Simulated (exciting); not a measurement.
# AgBr (Fm-3m) in exciting: reference runs

How does AgBr come out in PBE? The cell is run as given.

All numbers are computed with exciting sodium; they aren't measurements. Logs are shortened: lines on timing, memory, paths and dates and some standing lists are left out, and cuts for length are marked.

## (1) The structure

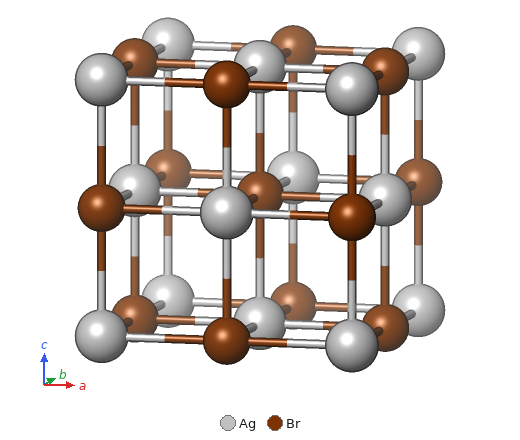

The structure, seen slightly off an axis (silver light grey, bromine brown).

## (2) Single point, PBE

input.xml reads:

```xml
<input>
  <title>AgBr</title>
  <structure speciespath="./" tshift="false">
    <crystal scale="1">
      <basevect>0.000000000000 5.423797436595 5.423797436595</basevect>
      <basevect>5.423797436595 0.000000000000 5.423797436595</basevect>
      <basevect>5.423797436595 5.423797436595 0.000000000000</basevect>
    </crystal>
    <species speciesfile="Ag.xml" rmt="2.3">
      <atom coord="0.000000000000 0.000000000000 0.000000000000"/>
    </species>
    <species speciesfile="Br.xml" rmt="2">
      <atom coord="0.500000000000 0.500000000000 0.500000000000"/>
    </species>
  </structure>
  <groundstate do="fromscratch" ngridk="8 8 8" rgkmax="9" gmaxvr="14" lmaxapw="10" lmaxmat="10" lmaxvr="8" xctype="GGA_PBE" stype="Fermi Dirac" swidth="0.00183747" nempty="14" ValenceRelativity="iora*" epsengy="1e-05" epspot="1e-05" maxscl="60" tforce="true" outputlevel="normal"/>
</input>
```

Potentials or basis: all-electron LAPW+lo, shipped species files, valence relativity iora*.

On the command line:

```sh
$ OMP_NUM_THREADS=1 exciting_smp
```

INFO.OUT:

```text
================================================================================
EXCITING SODIUM started
[... 10 lines left out ...]

 Lattice vectors (cartesian) :
      0.0000000000      5.4237974366      5.4237974366
      5.4237974366      0.0000000000      5.4237974366
      5.4237974366      5.4237974366      0.0000000000

 Reciprocal lattice vectors (cartesian) :
     -0.5792238170      0.5792238170      0.5792238170
      0.5792238170     -0.5792238170      0.5792238170
      0.5792238170      0.5792238170     -0.5792238170

 Unit cell volume                           :     319.1099751633
 Brillouin zone volume                      :       0.7773188955

 Species :    1 (Ag)
     parameters loaded from                 :    Ag.xml
     name                                   :    silver
     nuclear charge                         :     -47.00000000
     electronic charge                      :      47.00000000
     atomic mass                            :  196631.69970000
     muffin-tin radius                      :       2.30000000
     # of radial points in muffin-tin       :     400

     atomic positions (lattice) :
       1 :   0.00000000  0.00000000  0.00000000

 Species :    2 (Br)
     parameters loaded from                 :    Br.xml
     name                                   :    bromine
     nuclear charge                         :     -35.00000000
     electronic charge                      :      35.00000000
     atomic mass                            :  145656.08150000
     muffin-tin radius                      :       2.00000000
     # of radial points in muffin-tin       :     350

     atomic positions (lattice) :
       1 :   0.50000000  0.50000000  0.50000000

 Total number of atoms per unit cell        :       2

 Spin treatment                             :    spin-unpolarised

 Number of Bravais lattice symmetries       :      48
 Number of crystal symmetries               :      48

 k-point grid                               :       8    8    8
 Total number of k-points                   :      29
 k-point set is reduced with crystal symmetries

[... 23 lines left out ...]
 Maximum number of plane-waves              :     531
 Total number of local-orbitals             :      28

 Exchange-correlation type                  :      20
     Perdew-Burke-Ernzerhof, Phys. Rev. Lett. 77, 3865 (1996)
     Generalised gradient approximation (GGA)

 Smearing scheme                            :    Fermi-Dirac
 Smearing width                             :       0.00183747

 Using multisecant Broyden potential mixing
[... 16 lines left out ...]
+ SCF iteration number :    1                                                  +
++++++++++++++++++++++++++++++++++++++++++++++++++++++++++++++++++++++++++++++++
 Total energy                               :     -7923.76443017
 _______________________________________________________________
 Fermi energy                               :         0.17827564
 Kinetic energy                             :      8236.50680246
 Coulomb energy                             :    -15918.46592774
 Exchange energy                            :      -237.57395982
 Correlation energy                         :        -4.23134506
[... 415 lines left out ...]
 RMS change in effective potential (target) :  0.799361E-10  ( 0.100000E-04)
 Absolute change in total energy   (target) :  0.728695E-06  ( 0.100000E-04)
 Charge distance                   (target) :  0.347804E-09  ( 0.100000E-04)
 Abs. change in max-nonIBS-force   (target) :   0.00000      ( 0.500000E-04)

++++++++++++++++++++++++++++++++++++++++++++++++++++++++++++++++++++++++++++++++
| Convergency criteria checked for the last 2 iterations                       +
| Convergence targets achieved. Performing final SCF iteration                 +
++++++++++++++++++++++++++++++++++++++++++++++++++++++++++++++++++++++++++++++++
 Total energy                               :     -7923.97794450
 _______________________________________________________________
 Fermi energy                               :         0.18135229
 Kinetic energy                             :      8235.98338916
 Coulomb energy                             :    -15918.14587472
 Exchange energy                            :      -237.58284211
 Correlation energy                         :        -4.23261683

 DOS at Fermi energy (states/Ha/cell)       :         0.02095255

 Electron charges :
     core                                   :        46.00000000
     core leakage                           :         0.00038086
     valence                                :        36.00000000
     interstitial                           :         4.61069009
     charge in muffin-tin spheres :
                  atom     1    Ag          :        45.20766816
                  atom     2    Br          :        32.18164175
     total charge in muffin-tins            :        77.38930991
     total charge                           :        82.00000000

++++++++++++++++++++++++++++++++++++++++++++++++++++++++++++++++++++++++++++++++
+ Self-consistent loop stopped                                                 +
++++++++++++++++++++++++++++++++++++++++++++++++++++++++++++++++++++++++++++++++
 STATE.OUT is written

--------------------------------------------------------------------------------
- Writing atomic positions and forces                                          -
--------------------------------------------------------------------------------

 Atomic positions (lattice) :
 atom     1  Ag  :     0.00000000    0.00000000    0.00000000
 atom     2  Br  :     0.50000000    0.50000000    0.50000000

 Total atomic forces including IBS (cartesian) :
 atom     1  Ag  :    -0.00000000    0.00000000    0.00000000
 atom     2  Br  :     0.00000000    0.00000000   -0.00000000

 Atomic force components including IBS (cartesian) :
 atom     1  Ag  :     0.00000000   -0.00000000   -0.00000000   HF force
                 :    -0.00000000    0.00000000    0.00000000   core correction
                 :    -0.00000000   -0.00000000    0.00000000   IBS correction
 atom     2  Br  :    -0.00000000    0.00000000    0.00000000   HF force
                 :     0.00000000   -0.00000000    0.00000000   core correction
                 :     0.00000000    0.00000000    0.00000000   IBS correction

********************************************************************************
* Groundstate module stopped                                                   *
********************************************************************************

--------------------------------------------------------------------------------
- CAUTION! Warnings have been written in file WARNING.OUT !                    -
--------------------------------------------------------------------------------
================================================================================
| EXCITING SODIUM stopped                                                      =
================================================================================
```

WARNINGS.OUT:

```text
Inversion symmetry is present. Consider using input%groundstate%solver%type = "inversionsymmetry"
```

Wall time 3 min (1 thread of Arm Neoverse V1, shared host); peak memory 0.14 GiB.

What came out:

```yaml
Free_energy: -215622.4245 eV
Band_gap_on_the_k_mesh: 0.68 eV, indirect (least direct gap 2.61 eV)
All_electrons_inside_the_program's_atomic_spheres: Ag 45.21; Br 32.18 (radii Ag 2.3, Br 2.0 bohr)
```

Levels at points of the mesh, in eV from the valence-band top:
```csv
k point,band 15,band 16,band 17,band 18,band 19,band 20,band 21,band 22
"(0.00, 0.00, 0.00)",-2.80,-1.93,-1.93,-1.93,0.68,9.95,9.95,9.95
"(0.50, 0.00, 0.00)",-2.50,-2.15,0.00,0.00,3.75,6.60,6.78,6.78
"(0.50, 0.50, 0.00)",-2.64,-2.39,-2.39,-2.29,1.60,7.08,9.08,11.06
```
